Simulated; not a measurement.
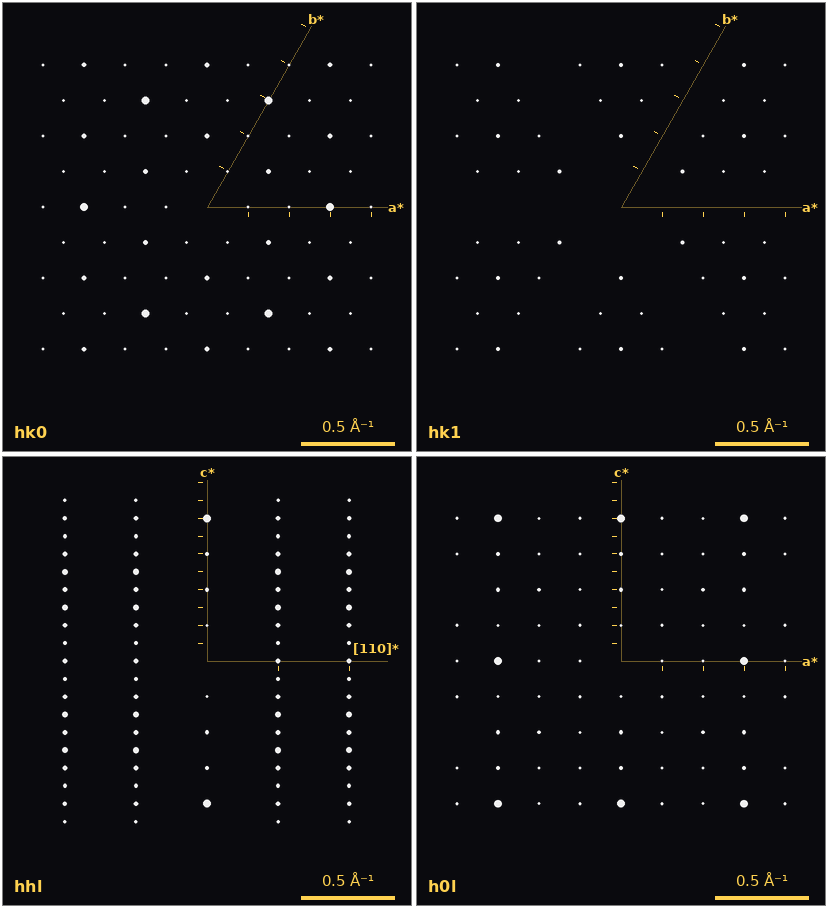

Simulated precession-type sections (neutrons; kinematic intensities, B = 0.5 Å²). The ticks mark integer indices of the conventional cell.

**What cell do the layers give?**

a* = 0.221, b* = 0.221, c* = 0.096 Å⁻¹, γ* = 60°; the cell is hexagonal with a = 5.23 Å, c = 10.41 Å (hexagonal axes).

**Which reflection conditions do the layers show?**

Reflections are present only under these conditions. hkl: no condition; hk0: no condition; h0l: l = 2n; hhl: no condition; 00l: l = 2n. The lattice is primitive (P). A few very weak reflections are below the display threshold.

**Which space groups fit?**

The intensities have Laue symmetry 6/mmm (the hk0 layer shows 6mm, hk1 shows 6mm). With these conditions the candidates are P6_3cm (No. 185), P-6c2 (No. 188), P6_3/mcm (No. 193). Diffraction geometry alone does not choose among them; the structure has P6_3/mcm. The compound is Nb5N6. Structure: coordinates from a relaxation with DFT PBE, scalar-relativistic, plane waves, PAW.

Run time: the PBE cell relaxation behind this (22 atoms in its input) needed 8.1 min (wall time) on one thread of Arm Neoverse V1, with a peak memory of 1.3 GiB. The host was shared, so the time is rough. The program was a development build.
